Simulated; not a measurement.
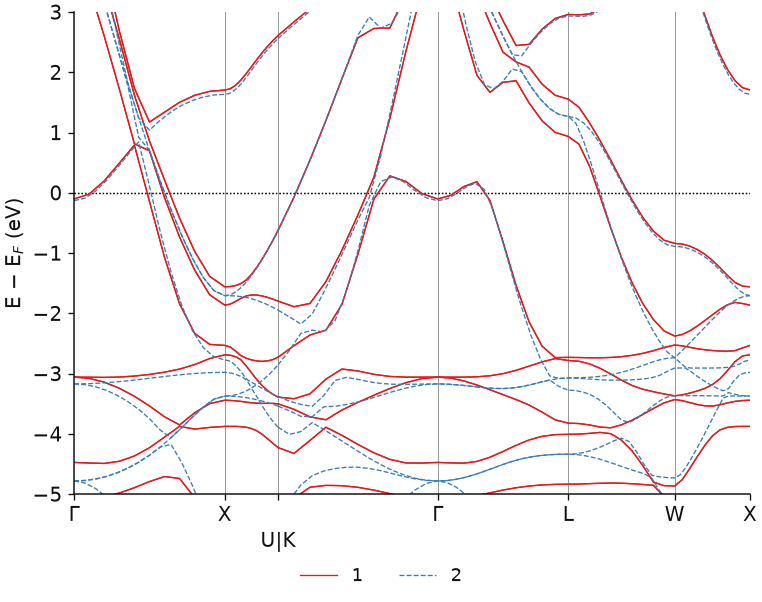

Band structures of Ga$_{2}$Pt, space group Fm-3m, 3 atoms in the cell, by two methods on the same cell. Each is counted from its own Fermi level.

Which curve is which? The methods: PBE, PBE+SOC.

1 is PBE+SOC; 2 is PBE. PBE+SOC gives a metal and PBE gives a metal. Spin-orbit coupling splits levels that are degenerate without it.

Settings. PBE+SOC: DFT PBE, spin-orbit coupling, plane waves, PAW, 14×14×14 k mesh, 420 eV cutoff, Gaussian smearing of 0.1 eV. PBE: DFT PBE, scalar-relativistic, plane waves, PAW, no spin polarisation, 14×14×14 k mesh, 420 eV cutoff, Gaussian smearing of 0.1 eV.

Run times: of two timed runs behind this (inputs of 3 atoms), the shorter took 41 s of wall time and the longer 85 s, on one thread of Intel Xeon Platinum 8375C (Ice Lake). The hosts were shared, and the program was a development build.
